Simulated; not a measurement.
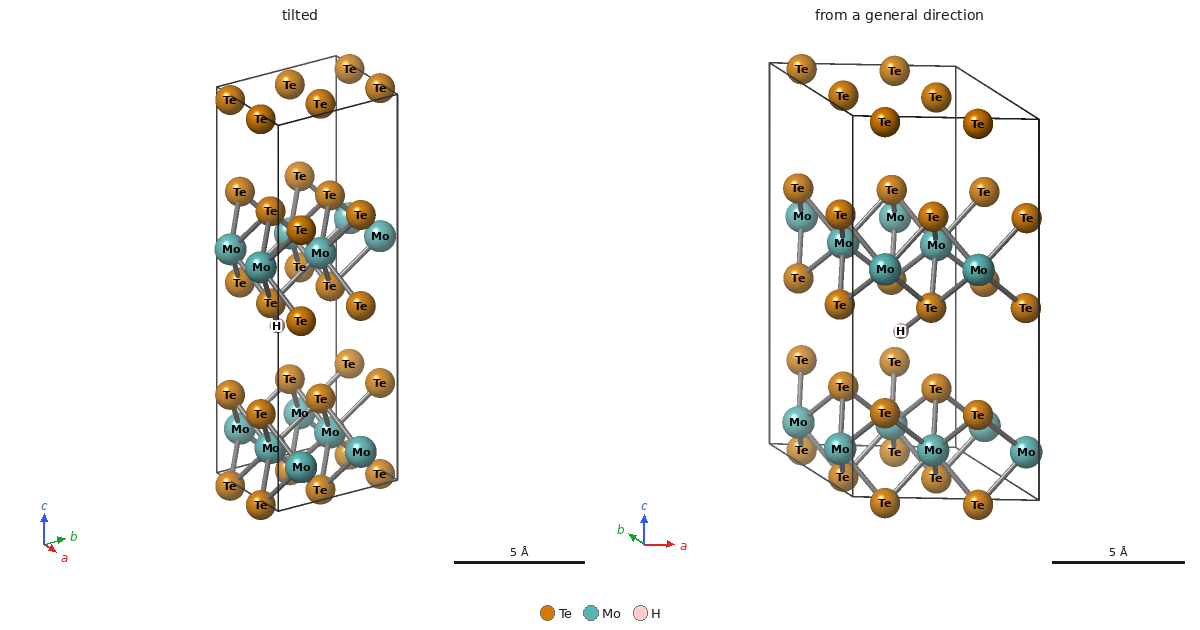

A ball-and-stick rendering, viewed slightly off an axis and from a general direction. The parallelepiped is the supercell. The host is Te₂Mo, in a cell of 24 sites, and the cell is neutral.

**What defect is present?**

An interstitial hydrogen atom. It is bonded to one Te at about 1.8 Å.

Theory: DFT PBE, scalar-relativistic, plane waves, PAW. Numerical settings: plane waves up to 420 eV, 2×2×2 k-mesh, Gaussian smearing of 0.01 eV, collinear spins.

**Does a spin moment come with the defect?**

Yes, a net moment of 0.5 μB per cell in this solution.

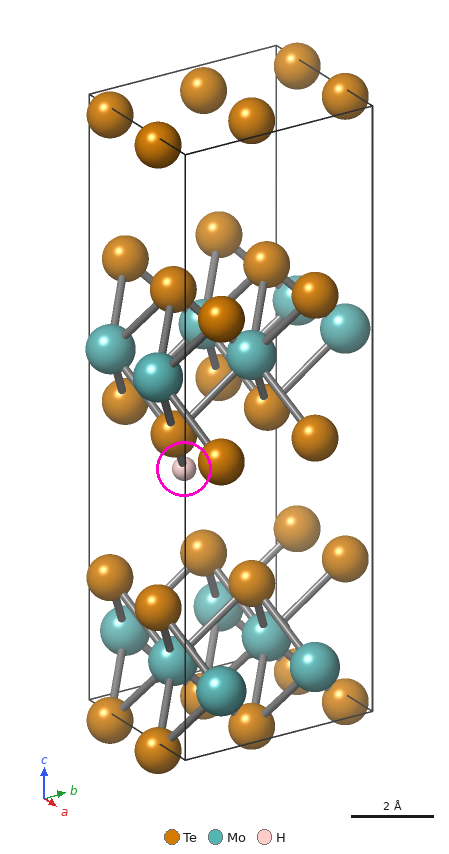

The same cell with a ring at the defect's site.

The atoms were relaxed in the host's cell with DFT PBE, scalar-relativistic, plane waves, PAW.

Run time: the PBE relaxation behind this (25 atoms in its input) took 12 min of wall time on 4 threads of Intel Xeon Platinum 8375C (Ice Lake), with a peak memory of 3.9 GiB. The machine was shared with other jobs. The program was a development build.
